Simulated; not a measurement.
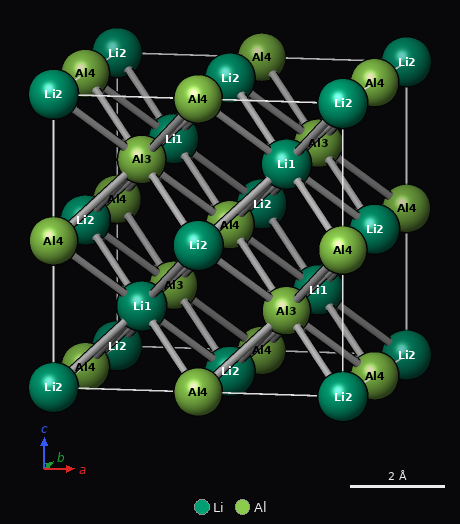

The starting point is a symmetric starting cell of LiAl. A ball-and-stick model of the conventional cell (4 times the calculation's cell), seen slightly off an axis. Lengths and directions refer to the drawn axes.

Method: DFT PBEsol, scalar-relativistic, plane waves, PAW. Set-up: plane-wave cutoff 420 eV; k-point mesh 12 × 12 × 12; occupations gaussian; smearing width 0.1 eV; no spin polarisation.

Change: All lengths are scaled by −3.6 % (volume −10.3 %), the atoms keeping their fractional coordinates. No relaxation follows. The starting cell wasn't computed here and needn't be at equilibrium, so pressure and forces aren't due to the change alone.

Input file:
```yaml
crystal:
  lattice:
    - [0.0, 3.0507442964, 3.0507442964]
    - [3.0507442964, 0.0, 3.0507442964]
    - [3.0507442964, 3.0507442964, 0.0]
  atoms:
    - { symbol: Li, position: [0.25, 0.25, 0.25] }
    - { symbol: Li, position: [0.0, 0.0, 0.0] }
    - { symbol: Al, position: [0.75, 0.75, 0.75] }
    - { symbol: Al, position: [0.5, 0.5, 0.5] }
basis:
  ecutwfc: 420
kpoints:
  mp_grid: { grid: [12, 12, 12] }
hamiltonian:
  xc: pbesol
scf:
  occupations: { method: gaussian, width: 0.1 }
output:
  forces: true
  stress: true
  eigenvalues: true
```

Launched with:
```bash
dft run input.yaml --threads 1 --pin off --max-ram 1331MiB --backend cpu --events-out ev --progress --plain --runs-dir out
```

Predict the response.

Answer. The pressure is 6.5 GPa (not all of it need come from the change, since the unchanged cell can be under pressure at this level too). All forces vanish by symmetry. Some distances before and after: Al–Li 2.740 → 2.642 Å, Al–Al 2.740 → 2.642 Å, Li–Li 2.740 → 2.642 Å. The space group stays Fd-3m (No. 227).

Drawn alike, the variant:

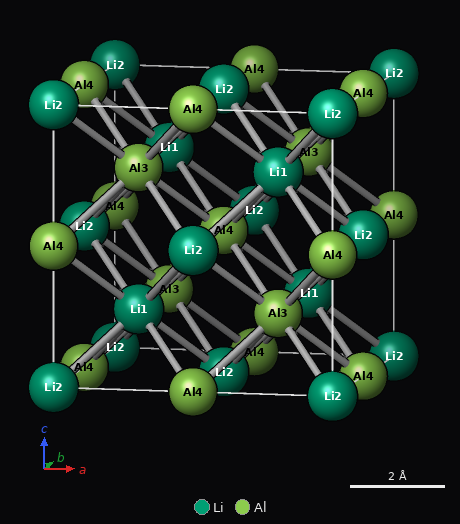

The PBEsol single point behind this (4 atoms in its input) took 6.6 s of wall time on one thread (processor not recorded). The program was a development build.
